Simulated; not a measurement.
YRh$_{2}$: several calculations on one system

**1. Relaxation**

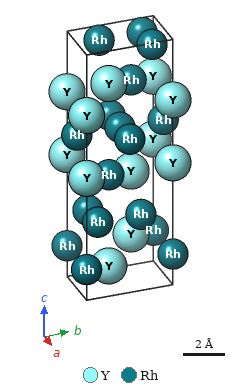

Starting structure of crystalline YRh2 (set up in R-3m). Style: spheres-only. Shown: the conventional cell (3 times the calculation's cell), from a free direction. Lengths and directions refer to the drawn axes.

Case: biaxial strain in the a-b plane of +6.0 %; c and atoms relaxed.

Method: DFT PBEsol, scalar-relativistic, plane waves, PAW.

The input:
```yaml
crystal:
  lattice:
    - [0.0, 3.9451216755, 3.9451216755]
    - [3.9451216755, 0.0, 3.9451216755]
    - [3.7069256498, 3.7069256498, 0.2381960257]
  atoms:
    - { symbol: "Y", position: [0.4968837259, 0.4968837259, 0.5093488222] }
    - { symbol: "Y", position: [0.7531162741, 0.7531162741, 0.7406511778] }
    - { symbol: Rh, position: [0.125, 0.125, 0.125] }
    - { symbol: Rh, position: [0.625, 0.125, 0.125] }
    - { symbol: Rh, position: [0.125, 0.125, 0.625] }
    - { symbol: Rh, position: [0.125, 0.625, 0.125] }
basis:
  ecutwfc: 420
kpoints:
  mp_grid: { grid: [8, 8, 8] }
hamiltonian:
  xc: pbesol
scf:
  occupations: { method: gaussian, width: 0.1 }
output:
  forces: true
  stress: true
  eigenvalues: true
relax:
  adjacent_minimum: "off"
  f_tol: 0.008
  max_steps: 40
  cell: { stress_tol: 0.015, fix: [a, b, gamma] }
```

Command:
```bash
dft run input.yaml --threads 1 --pin off --max-ram 2560MiB --backend cpu --events-out ev --progress --plain --runs-dir out
```

> What does the optimiser find from here?

Over 4 accepted moves (5 points after the start) the energy falls by 1.6 meV per atom. The largest force component goes from 0.11 to under 0.0001 eV/Å. Pressure: −10.41 GPa at the start and −9.15 GPa at the end. The SCF was repeated once at an unchanged geometry on a basis and grid sized afresh for the cell, which shifted the energy by less than 0.05 meV per atom at most. The largest moves relative to the cell, 0.023 Å, are those of Y1 and Y2. Y2 goes along +c. Rh stays in place. The volume changes by −0.8 %, with a = b unchanged at 5.579 Å, c 12.429 → 12.332 Å (−0.8 %). Some distances before and after: Y1–Rh3 3.017 → 2.980 Å, Y1–Y2 3.185 → 3.206 Å, Y1–Y2 (another image) 3.361 → 3.346 Å, Rh3–Rh5 2.624 → 2.611 Å. The space group stays R-3m (No. 166). Cost: 120 s on 1 thread of Intel(R) Xeon(R) Platinum 8259CL CPU @ 2.50GHz (Skylake/Cascade Lake), on a shared host, peak memory 0.65 GiB.

**2. Relaxation**

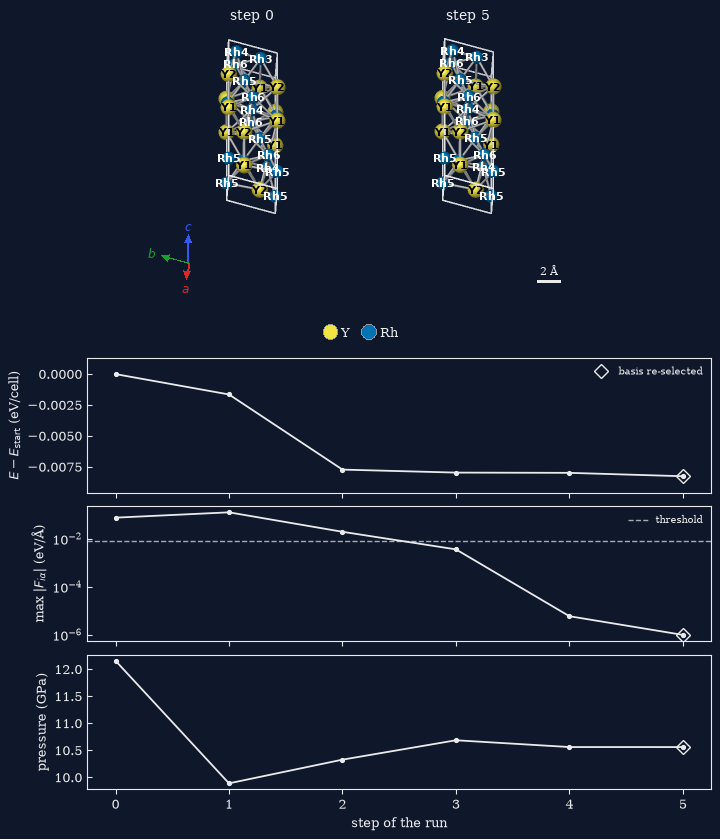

First and last geometry of a relaxation of a crystal of YRh2 (set up in R-3m), with the history of the run. A ball-and-stick model of the conventional cell (3 times the calculation's cell), seen from a free direction. Lengths and directions refer to the drawn axes.

Case: biaxial strain in the a-b plane of -4.0 %; c and atoms relaxed.

Computed with DFT PBEsol, scalar-relativistic, plane waves, PAW. (plane-wave cutoff 420 eV; k-point mesh 8 × 8 × 8; occupations gaussian; smearing width 0.1 eV; no spin polarisation; cell relaxed at fixed a, b, gamma; force threshold 0.008 eV/Å; at most 40 steps)

Q: Did the run converge, and what did it change?

A: It converged. The largest moves relative to the cell, 0.019 Å, are those of Y1 and Y2. Y1 goes along +c. Rh stays in place. The volume changes by +0.9 %, with a = b unchanged at 5.053 Å, c 13.202 → 13.316 Å (+0.9 %). Near-neighbour distances that change, for instance: Y1–Rh3 3.130 → 3.168 Å, Y1–Y2 3.132 → 3.149 Å, Rh3–Rh5 2.640 → 2.656 Å, Y1–Y2 (another image) 3.262 → 3.252 Å. The space group stays R-3m (No. 166). The energy falls by 8.3 meV per cell of the calculation in 4 accepted moves (5 points after the start). Largest force component: 0.077 eV/Å at the start, under 0.0001 eV/Å at the end. The pressure goes from 12.16 to 10.56 GPa. The SCF was repeated once at an unchanged geometry on a basis and grid sized afresh for the cell, which shifted the energy by 0.3 meV per cell of the calculation at most.

**3. Series**

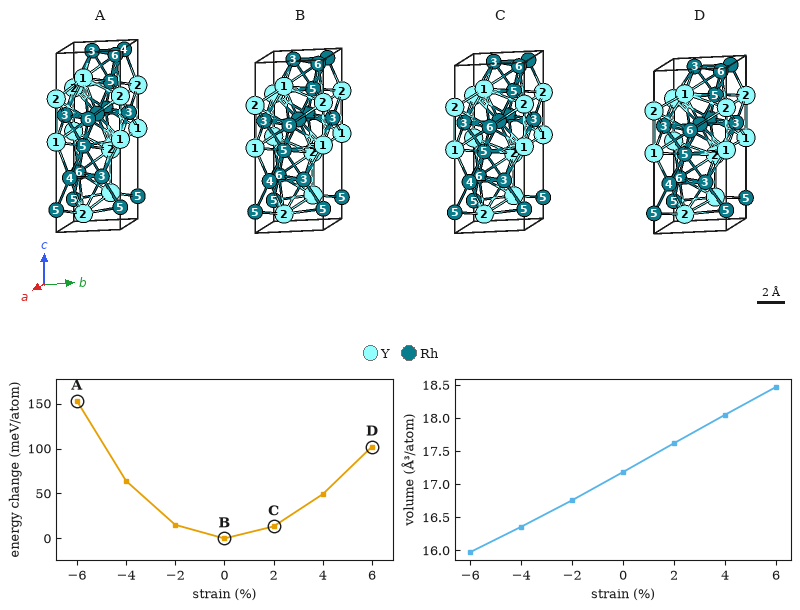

Members of a series of calculations on solid YRh₂ (set up in Fd-3m), marked on the first curve. Style: ball-and-stick. Shown: the conventional cell (3 times the calculation's cell), slightly off an axis. Lengths and directions refer to the drawn axes.

All numbers below come from DFT PBEsol, scalar-relativistic, plane waves, PAW. (plane-wave cutoff 420 eV; k-point mesh 8 × 8 × 8; occupations gaussian; smearing width 0.1 eV; no spin polarisation)

> Which kind of strain is it, and how does the structure respond?

Biaxial strain in the a–b plane, c and atoms relaxed. A (strain −6.0 %): energy change 153 meV/atom, volume 15.97 Å³ per atom. B (strain 0.0 %): energy change 0.0 meV/atom, volume 17.18 Å³ per atom. C (strain 2.0 %): energy change 13.4 meV/atom, volume 17.62 Å³ per atom. D (strain 6.0 %): energy change 102 meV/atom, volume 18.47 Å³ per atom. The rest compares A with D. The drawn cell changes as follows: a = b 4.948 → 5.579 Å (+12.8 %), c 13.563 → 12.332 Å (−9.1 %); the volume changes by +15.6 %. Some distances before and after: Rh–Y 2.924 → 3.253 Å, Rh–Rh 2.474 → 2.790 Å, Rh–Y 2.967 → 3.217 Å.
